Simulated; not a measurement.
Crystal: InGaAg2S4, the input geometry of an electronic-structure calculation (not necessarily at equilibrium).

```
In Ga Ag S
1.0
     5.85166    0.00000    0.00000
     0.00000    5.85166    0.00000
     0.00000    0.00000   11.03195
In Ga Ag S
2 2 4 8
Cartesian
  2.9258 2.9258 0.0000
  0.0000 0.0000 5.5160
  0.0000 2.9258 2.7580
  2.9258 0.0000 8.2740
  2.9258 0.0000 2.7580
  0.0000 0.0000 0.0000
  0.0000 2.9258 8.2740
  2.9258 2.9258 5.5160
  1.3299 1.5495 4.0631
  4.5218 4.3022 4.0631
  1.3764 4.2557 1.4529
  4.4753 1.5960 1.4529
  4.2557 4.4753 9.5791
  1.5960 1.3764 9.5791
  4.3022 1.3299 6.9689
  1.5495 4.5218 6.9689
```

What does its first Brillouin zone look like, and which path through it is standard?

Answer. It has a body-centred tetragonal lattice (tI; extended symbol tI2). The zone is a truncated octahedron in its combinatorial type: 14 faces (6 with 4 edges, 8 with 6 edges), 36 edges, 24 vertices. Path: Γ–X–P–N–Γ–M–S | S₀–Γ | X–R | G–M.

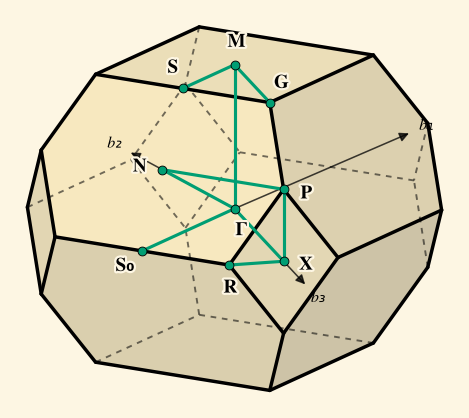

Labels and path follow the convention of Hinuma et al. (2017), as computed by seekpath; the arrows show the directions of the reciprocal primitive vectors b₁, b₂, b₃, in which coordinates are given; lengths include the factor 2π.

```tsv
point	k₁	k₂	k₃	length of k (1/Å)
Γ	0	0	0	0.000
M	1/2	1/2	−1/2	0.570
X	0	0	1/2	0.759
P	1/4	1/4	1/4	0.811
N	0	1/2	0	0.608
S₀	−0.320	0.320	0.320	0.688
S	0.320	0.680	−0.320	0.688
R	−0.141	0.141	1/2	0.789
G	1/2	1/2	−0.141	0.789
```

Timing: the PBE single point behind this (8 atoms in its input) needed 1.8 min (wall time) on one thread of Intel Xeon at 2.7 GHz, with a peak memory of 0.82 GiB. Launch command: `dft run input.yaml --threads 1 --pin off --max-ram 2560MiB --backend cpu --events-out ev --progress --plain --runs-dir out`. The host was shared, so the time is rough. The program was a development build.
